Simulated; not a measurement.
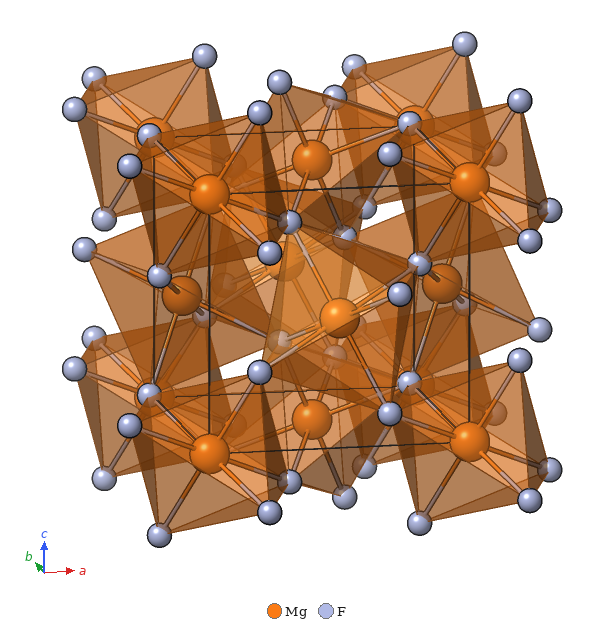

We look at a polyhedral model of the crystal slightly off an axis. The outline marks the conventional unit cell. Some neighbours outside the box are added.

MgF2, space group Pa-3 (No. 205), a = 4.935 Å, b = 4.935 Å, c = 4.935 Å, α = 90.00°, β = 90.00°, γ = 90.00°. The structure was taken from a structure listed in the Materials Project. Earlier steps of the study, as a rule a relaxation of our own, may have changed the cell and positions, so they can lie some per cent off the listed ones. The program was used for an electronic-structure calculation on it.

This one geometry was computed with an electronic-structure code (DFT, plane waves, PAW) at four levels of theory: PBE0, r2SCAN, PBE and HSE06. It was relaxed beforehand with r2SCAN.

> Which level gives the highest pressure at this volume, and what does that say about its equilibrium volume?

Highest: PBE (5.4 GPa), which points to the largest equilibrium volume. Lowest, with the smallest volume: r2SCAN (0.0 GPa). Levels within 0.5 GPa of each other can't be told apart.

> How does the band gap change with the level of theory?

PBE: a gap of 7.08 eV, direct; r2SCAN: a gap of 8.03 eV, direct; HSE06: a gap of 9.40 eV, direct; PBE0: a gap of 10.15 eV, direct.

> Collect the results in a table.

| level | cutoff (eV) | k-mesh of the run's cell | gap (eV) | pressure (GPa) |
| --- | --- | --- | --- | --- |
| PBE0 | 420 | 4×4×4 | 10.15 | 1.1 |
| r2SCAN | 500 | 6×6×6 | 8.03 | 0.0 |
| PBE | 420 | 6×6×6 | 7.08 | 5.4 |
| HSE06 | 420 | 4×4×4 | 9.40 | 1.2 |

Gaps are taken on the k-mesh, the band path or extra points of each run.

Wall-clock times with 12 atoms in the input: r2SCAN single point, 16 s; PBE band structure, 16 s; PBE0 single point, 30 s; HSE06 single point, 57 s. They ran on one NVIDIA H100 GPU, with 2 threads of AMD EPYC 7R13 (Zen 3). This isn't a like-for-like benchmark. The hosts were shared, so the times are rough. The program was a development build.
